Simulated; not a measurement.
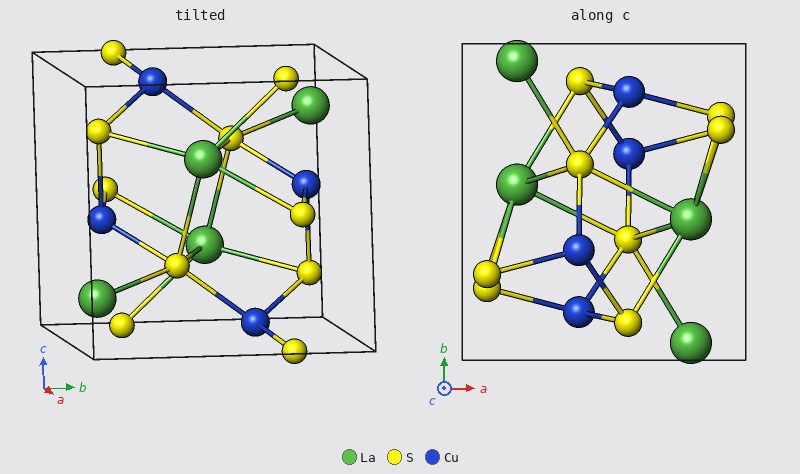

View slightly off an axis and along the c axis, drawn as a ball-and-stick model. Lines trace the edges of the conventional unit cell. Cell: a = 6.68 Å, b = 7.38 Å, c = 6.99 Å, α = 90.00°, β = 98.74°, γ = 90.00°.

Note that this is a structure as deposited in the Crystallography Open Database, scaled to 102.8 % of the listed volume, and that it hasn't been relaxed. An electronic-structure calculation with the program was run on it.

Q: Explain the picture.

A: The stoichiometry is LaCuS$_{2}$. It is primitive monoclinic, space group P2_1/c (No. 14). One cell contains 4 La, 4 Cu, 8 S, 16 atoms in all. La is linked to seven S at about 2.9 to 3.1 Å. Cu is coordinated by four S in a distorted tetrahedral arrangement at about 2.4 to 2.5 Å. S takes two kinds of site: 4e with three La and three Cu (about 2.9 to 3.1 Å to La, 2.4 to 2.5 Å to Cu); 4e with four La and one Cu (about 2.9 to 3.0 Å to La, 2.4 Å to Cu). Not all metal-metal contacts are counted. The bonds build a three-dimensional framework.

All computed values are from the program, DFT, PAW plane waves, r2SCAN. Settings: plane waves to 500 eV, a 4×4×4 grid in reciprocal space, Gaussian smearing of 0.06 eV, no spin polarisation.

Q: Is it conducting or gapped at this level?

A: A semiconductor at this level, with a gap of 1.55 eV on the k-mesh.

Q: What net charge does each kind of atom have (Bader)?

A: La +1.91 e; Cu +0.46 e; S -1.22 to -1.14 e.

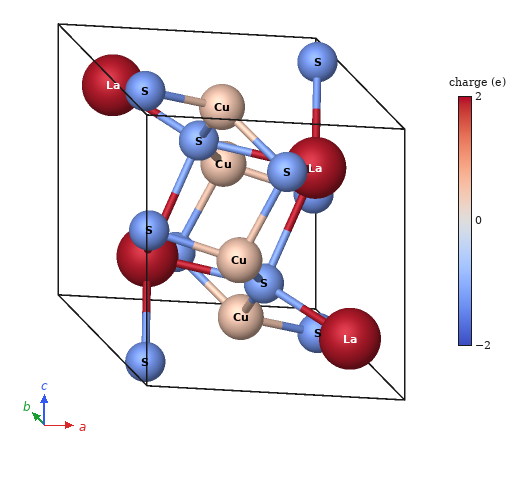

The atoms coloured by those charges. The run's cell of 16 atoms is drawn.

Q: Do the forces and the stress vanish for this geometry?

A: No. The largest force is 0.32 eV/Å, on S. The pressure is -2.3 GPa, so the cell would contract.

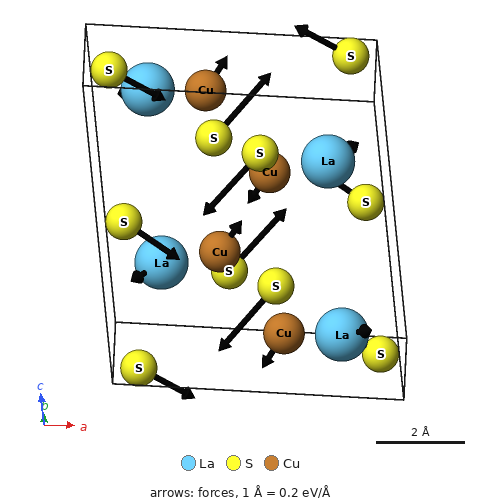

The forces as arrows. The run's cell of 16 atoms is drawn.

Run time: the run behind this (16 atoms in its input) took 4.2 min of wall time on one thread (processor not recorded). The program was a development build.
